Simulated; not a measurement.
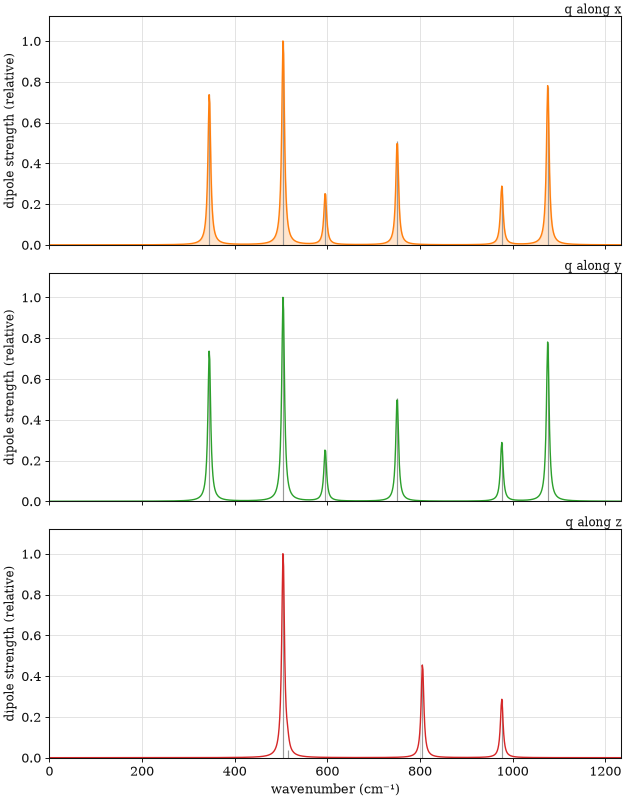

The picture above shows the polar optical modes, transverse and longitudinal, for each direction of approach to the zone centre. Lines are broadened by Lorentzians of 7.1 cm⁻¹ full width; each panel is scaled to its strongest line.

Calculation: optical phonons of an insulator on the approach to the zone centre along x, y and z with the field of polar modes, imaginary frequencies are negative; plane waves with PAW datasets. Level: LDA, no spin polarisation.

### For which of these solids was it computed?
A. BP, F-43m (No. 216), 11.3 Å³/atom
B. GaP, F-43m (No. 216), 19.4 Å³/atom
C. BaH₂, P6_3/mmc (No. 194), 15.5 Å³/atom

C, BaH₂: strongest line at 504.5, highest clear line at 1075.8 cm⁻¹. The others give: GaP, strongest line at 369.7, highest clear line at 399.7 cm⁻¹; BP, strongest line at 825.4, highest clear line at 833.1 cm⁻¹.

For BP, limits of the calculation: a crossing between the sampled k points may be missed.

For BaH₂, limits of the calculation: response not fully shown to be converged on the k mesh.

For GaP, limits of the calculation: response not fully shown to be converged on the k mesh.

Run times: 3 timed runs behind this (LDA phonon) needed 68 s to 17 min of wall time each, on 1 to 2 threads of AMD EPYC 7R43 (Zen 3) or Intel Xeon at 2.5 GHz (Skylake/Cascade Lake). The hosts were shared with other jobs. The program was a development build.
